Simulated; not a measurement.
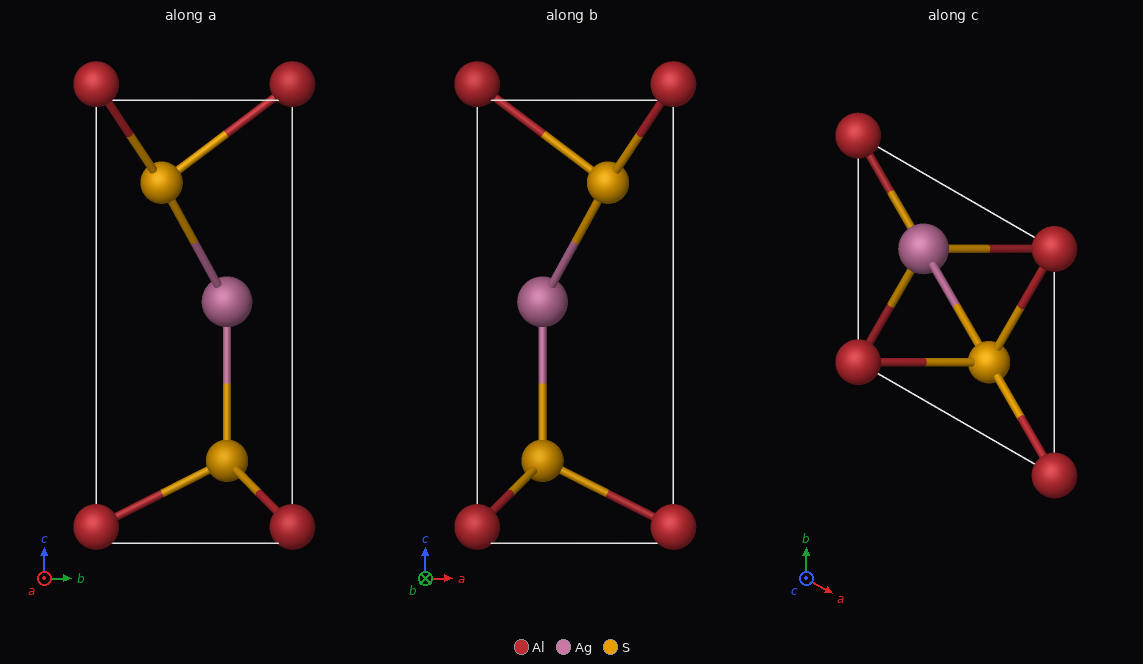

Drawn in the ball-and-stick manner and seen along the a axis, along the b axis and along the c axis. Thin lines show the conventional unit cell, with boundary atoms drawn in all their periodic places.

Cell dimensions are a = 3.500 Å, b = 3.500 Å, c = 6.840 Å, α = 90.00°, β = 90.00°, γ = 120.00°.

The composition is AlAgS$_{2}$.

Question: Space group?

Answer: P3m1 (No. 156), with Al on 1a, Ag on 1b, S on 1b and S on 1c.

Question: How do the bonded atoms link up through the crystal?

Answer: The bonds build a three-dimensional framework.

Provenance: a structure as deposited in the Crystallography Open Database. The cell was then strained or its atoms displaced on purpose. It went into a calculation with the program.

At this level of theory the cell isn't at rest (force components up to 2.4 eV/Å), so its distances can differ from those at equilibrium, the more so the softer the solid.

Timing: the PBEsol single point behind this (4 atoms in its input) needed 3.8 s of wall time on one thread (processor not recorded). The program was a development build.
